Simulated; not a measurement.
Given this structure:

```
Li F
1.0
     4.00424    0.00000    0.00000
     0.00000    4.00424    0.00000
     0.00000    0.00000    4.00424
Li F
4 4
Direct
  0.00000 0.00000 0.00000
  0.00000 0.50000 0.50000
  0.50000 0.00000 0.50000
  0.50000 0.50000 0.00000
  0.50000 0.00000 0.00000
  0.50000 0.50000 0.50000
  0.00000 0.00000 0.50000
  0.00000 0.50000 0.00000
```

> Work out the structure from the coordinates.

The compound is LiF. The atoms follow space group Fm-3m (No. 225); the Bravais lattice is face-centred cubic. Its structure type: rock salt (NaCl type). Cell content 4 Li, 4 F; Z = 4. The polyhedra are LiF6 octahedra; they share corners and edges. About every Li there are six F in an octahedral arrangement at 2.00 Å. F is surrounded by six Li in an octahedral arrangement at 2.00 Å. The bonds build a three-dimensional framework.

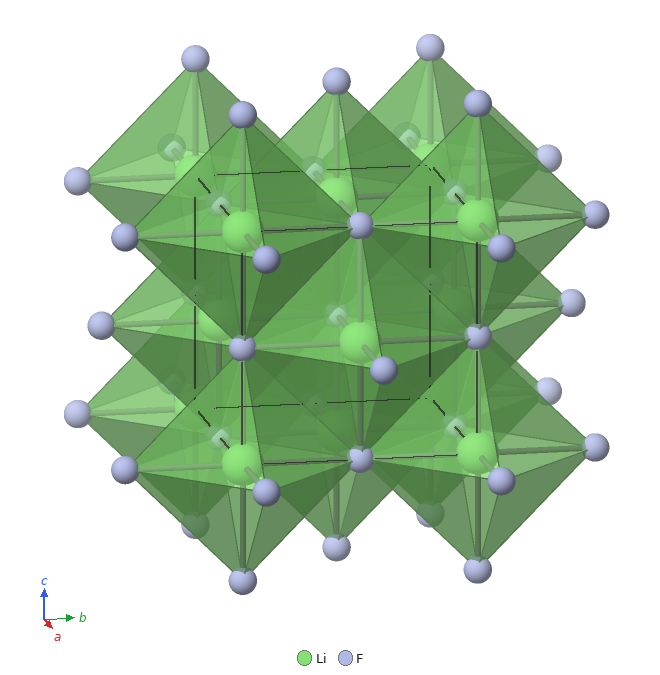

Crystal structure, polyhedral style, seen slightly off an axis. The outline marks the conventional unit cell. Some neighbours outside the box are added. Colours: lithium green, fluorine light blue.

Starting structure: a structure as deposited in the Crystallography Open Database, with elements exchanged, so it need not be a known form of the compound. The geometry comes from a coarse first relaxation with DFT PBE+D3(BJ), scalar-relativistic, plane waves, PAW.

Cost: the PBE+D3(BJ) cell relaxation behind this (2 atoms in its input) took 2.9 s of wall time on one thread (processor not recorded). The program was a development build.
